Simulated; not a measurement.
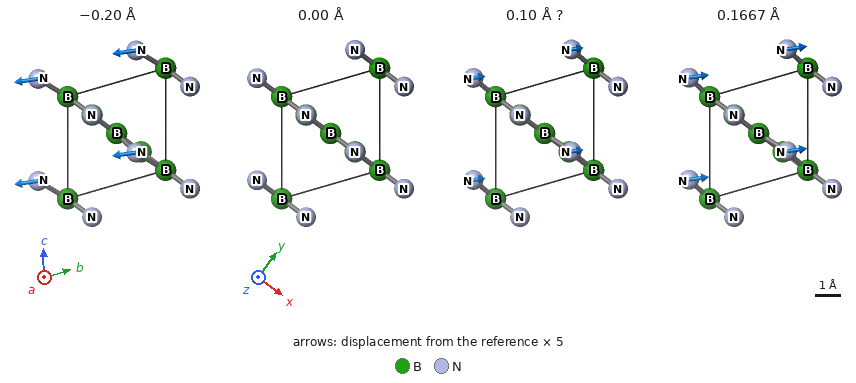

A scan of solid BN (Fmm2): an N atom (one in each cell of 8 atoms) is moved along Cartesian [1 1 0], all else fixed. The picture is a ball-and-stick view of the cell of the calculation, seen along the a axis. Blue arrows: displacements from the reference.

These are results of an electronic-structure code, DFT PBE+D3(BJ), scalar-relativistic, plane waves, PAW, not measurements. Set-up: plane-wave cutoff 420 eV; k-point mesh 6 × 6 × 6; occupations gaussian; smearing width 0.05 eV; no spin polarisation. Energies (free energies at the smearing named) are counted from the relaxed crystal.

| displacement (Å) | energy change (meV/cell) |
| --- | --- |
| −0.2000 | 611 |
| −0.0667 | 69 |
| 0.0000 | 0 |
| 0.0333 | 17 |
| 0.1000 | ? |
| 0.1333 | 273 |
| 0.1667 | 426 |

### Estimate the missing energy from the other rows, and compare with the calculation.

A straight line between the two neighbours gives 188 meV/cell. A cubic through the four nearest rows (0.0000, 0.0333, 0.1333, 0.1667) gives, with Lagrange weights, (−0.2002)(0) + (0.5000)(17) + (0.9993)(273) + (−0.2990)(426) = 154 meV/cell. The calculation gives 154 meV/cell, so the cubic is right to the digits shown and the straight line 34 meV/cell too high, as the curve bends upwards here.

The whole profile:

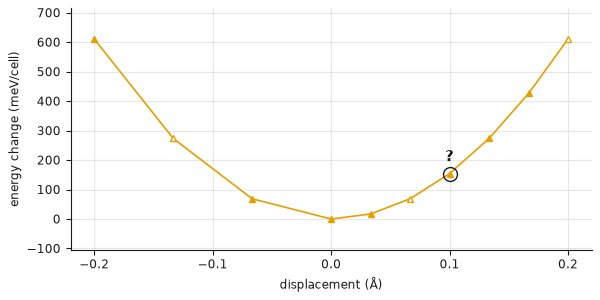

Timing: 7 of the runs behind this (PBE+D3(BJ) single point; inputs of 8 atoms) took 10 to 18 s of wall time each (median 15 s), on one thread of Intel Xeon Platinum 8259CL (Skylake/Cascade Lake). Launch command: `dft run input.yaml --threads 1 --pin off --max-ram 2560MiB --backend cpu --events-out ev --progress --plain --runs-dir out`. The hosts were shared, and the program was a development build.
